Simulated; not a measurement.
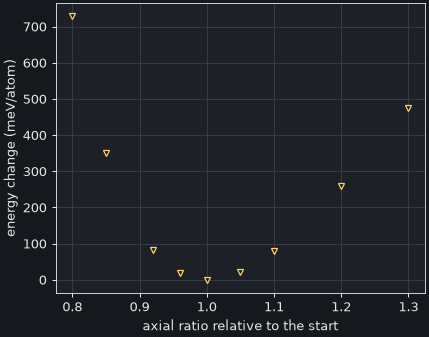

How it was computed, with an electronic-structure code: deformation of a crystal at fixed volume, lengths along the axis scaled against those across it, fractional coordinates fixed, by plane-wave density functional theory with PAW datasets, free energies less that of the undisturbed cell; scalar-relativistic. Level: PBEsol, no spin polarisation.

wave cutoff 420 eV; k mesh 9×9×9; occupations Gaussian; smearing width 0.05 eV; k shift (0, 0, 0) (mesh steps); start relaxed; path axial; axis direction (0, 0, 1) (Cartesian unit vector).

The given structure:
```
CELL_PARAMETERS angstrom
2.04819 1.18252 6.40333
-2.04819 1.18252 6.40333
0.00000 -2.36504 6.40333
ATOMIC_POSITIONS crystal
Ba 0.50000 0.50000 0.50000
Hg 0.00000 0.00000 0.00000
O 0.89814 0.89814 0.89814
O 0.10186 0.10186 0.10186
```

Figure. Energy change against relative axial ratio for BaHgO₂, space group R-3m (No. 166).

The energy change is 729 meV/atom at relative axial ratio 0.80 and 475 meV/atom at 1.30; the lowest computed point is at relative axial ratio 1.00 (0 meV/atom).

Note: odd k mesh can miss points on the zone edge; the atomic fractions, and in a volume scan the shape, are frozen while scaling, which makes layered, chain and framework solids too stiff.

Timing: 9 of the runs behind this (PBEsol single point; inputs of 4 atoms) took 4.9 to 7.7 s of wall time each (median 5.3 s), on one thread of Intel Xeon 6975P-C (Granite Rapids). Launch command: `dft run input.yaml --threads 1 --pin off --max-ram 2560MiB --backend cpu --events-out ev --progress --plain --runs-dir out`. The hosts were shared, and the program was a development build.
